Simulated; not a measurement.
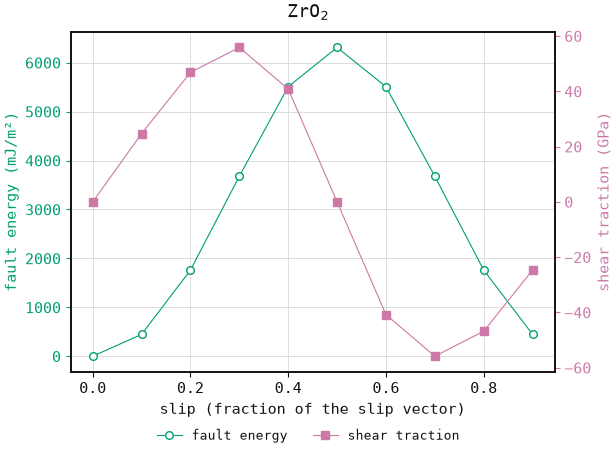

**Figure.** Fault energy and shear traction against slip for ZrO₂, space group Fm-3m (No. 225).

The points at slip 0.6, 0.7, 0.8 and 0.9 follow from computed ones by symmetry.

The highest fault energy among the points, a lower bound to the barrier to rigid slip along this vector, is 6310 mJ/m² at slip 0.5; no local minimum, hence no metastable fault, shows among the points. The shear traction goes from 0 GPa at slip 0.0 to −25 GPa at 0.9, not monotonically, with a high of 56 GPa at 0.3 and a low of −56 GPa at 0.7. The spacing at cut is 1.48 Å.

How it was computed, with an electronic-structure code: rigid slide of a crystal across a plane by tilting cell vector c, one fault a cell, unrelaxed, by plane-wave density functional theory with PAW datasets, free energies less that of the undisturbed cell; scalar-relativistic. Level: PBE, no spin polarisation.

```csv
setting,value
wave cutoff,420 eV
k mesh,7×7×3
occupations,Gaussian
smearing width,0.05 eV
k shift,"(0, 0, 0) (mesh steps)"
start,relaxed
height of the cut,0 (fraction of cell vector c)
slip vector,"(1, 0) (multiples of cell vectors a and b)"
```

Starting cell:
```yaml
crystal:
  lattice:
    - [2.55790, -2.55790, 0.00000]
    - [2.55790, 0.00000, -2.55790]
    - [5.11580, 5.11580, 5.11580]
  atoms:
    - { symbol: Zr, position: [0.00000, 0.00000, 0.83335] }
    - { symbol: Zr, position: [0.33333, 0.33333, 0.50002] }
    - { symbol: Zr, position: [0.66667, 0.66667, 0.16668] }
    - { symbol: O, position: [0.66667, 0.66667, 0.41668] }
    - { symbol: O, position: [0.00000, 0.00000, 0.08335] }
    - { symbol: O, position: [0.33333, 0.33333, 0.75002] }
    - { symbol: O, position: [0.66667, 0.66667, 0.91668] }
    - { symbol: O, position: [0.00000, 0.00000, 0.58335] }
    - { symbol: O, position: [0.33333, 0.33333, 0.25002] }
```

Caveats: odd k mesh can miss points on the zone edge.

Cost: 6 of the runs behind this (PBE single point; inputs of 9 atoms) needed 4.4 to 21 s of wall time each (median 19 s), on 2 threads of Arm Neoverse N1. Launch command: `dft run input.yaml --threads 2 --pin off --max-ram 5120MiB --backend cpu --events-out ev --progress --plain --runs-dir out`. The hosts were shared, so the times are rough. The program was a development build.
